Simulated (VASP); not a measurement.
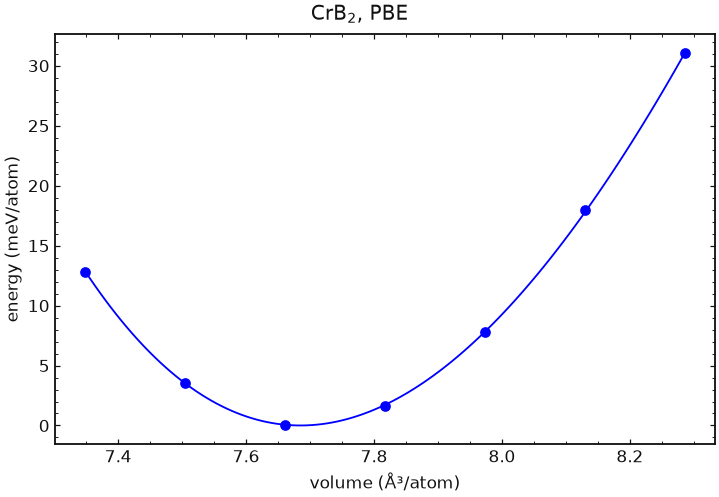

The picture above shows the energy against volume for CrB₂, space group P6/mmm (No. 191).

Structure:
```cif
data_structure
_symmetry_space_group_name_H-M 'P 1'
_symmetry_Int_Tables_number 1
_cell_length_a 2.9700
_cell_length_b 2.9700
_cell_length_c 3.0700
_cell_angle_alpha 90.000
_cell_angle_beta 90.000
_cell_angle_gamma 120.000
_cell_volume 23.45
loop_
_atom_site_label
_atom_site_type_symbol
_atom_site_fract_x
_atom_site_fract_y
_atom_site_fract_z
_atom_site_occupancy
Cr1 Cr 0.00000 0.00000 0.00000 1
B1 B 0.66667 0.33333 0.50000 1
B2 B 0.33333 0.66667 0.50000 1
```

Method: plane-wave DFT, collinear spins; energies at scaled volumes of the given cell, shape and fractions fixed, counted from the fit's minimum, third-order Birch-Murnaghan fit (VASP 6.6.1). Level: PBE, collinear spin.

- k mesh: 10×10×9
- occupations: Fermi–Dirac
- smearing width: 0.05 eV
- potentials: VASP PAW PBE potentials, recommended
- wave cutoff: 520 eV

This calculation gives: equilibrium volume 7.68 Å³/atom and bulk modulus 252 GPa.

Now Cr is replaced by Mn on all its sites, which gives MnB₂ in the same structure. How do these quantities change?

The equilibrium volume falls from 7.68 to 7.59 Å³/atom (−1.2 %) and the bulk modulus rises from 252 to 270 GPa (+7.1 %).

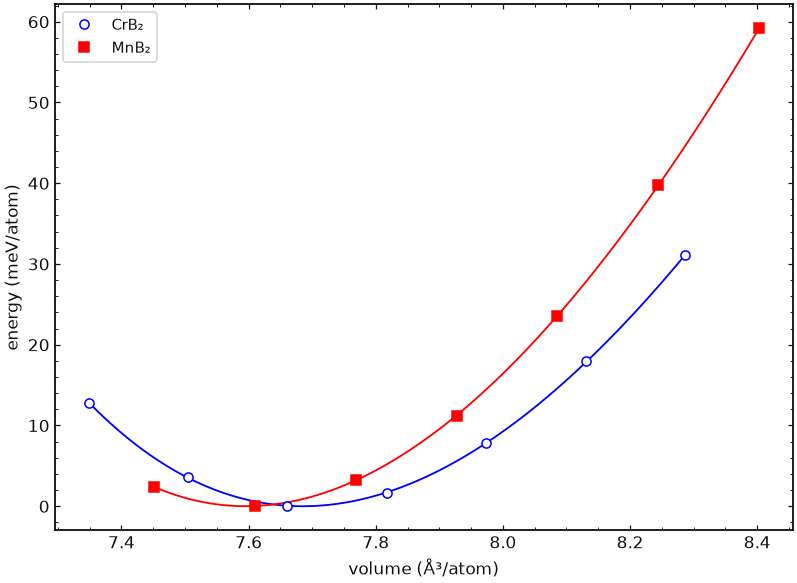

The two results together.

For both, limits of the calculation: the atomic fractions, and in a volume scan the shape, are frozen while scaling, which makes layered, chain and framework solids too stiff.

V0 and the bulk modulus come from third-order Birch–Murnaghan fits.

Wall time of the runs with 3 atoms in the input: PBE equation of state (14 runs), 34 s to 5.6 min each; PBE single point (2 runs), 43 to 48 s each. They ran on one MPI rank of AMD EPYC 9R45 (Zen 5) or Intel Xeon Platinum 8488C (Sapphire Rapids). Launch command: `mpirun -np 1 vasp_std > vasp.out`. The times give a sense of scale, and aren't a controlled comparison. The hosts were shared with other jobs, which can slow a run.
